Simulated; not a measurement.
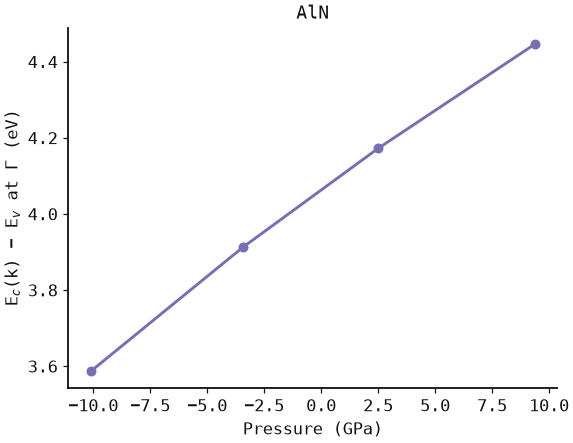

Lowest conduction level at Γ, counted from the valence-band top at Γ.

System: wurtzite AlN, space group P6_3mc, 4 atoms in the cell. The cell is scaled at fixed shape and fractional positions. At 10.64 Å³/atom, a = 3.132 Å, c = 5.011 Å (hexagonal axes). Computed with an electronic-structure code: PBEsol, all-electron LAPW, no spin polarisation, no spin-orbit coupling, 10×10×6 k mesh.

> How does this level move from −10.1 GPa to 9.4 GPa?

Γ rises by 0.86 eV.

> What is the pressure coefficient?

A straight line through the points has a slope of +44 at Γ (meV per GPa).

The values:
| pressure | Γ (eV) | volume (Å³/atom) |
| --- | --- | --- |
| −10.1 GPa | 3.59 | 11.06 |
| −3.4 GPa | 3.91 | 10.64 |
| 2.5 GPa | 4.17 | 10.33 |
| 9.4 GPa | 4.45 | 10.01 |

LDA, GGA and most meta-GGA functionals understate gaps.

Run times: 4 timed runs behind this (inputs of 4 atoms) needed 40 to 41 s of wall time each, on one thread of Arm Neoverse V1. The hosts were shared, so the times are rough. The program was a development build.
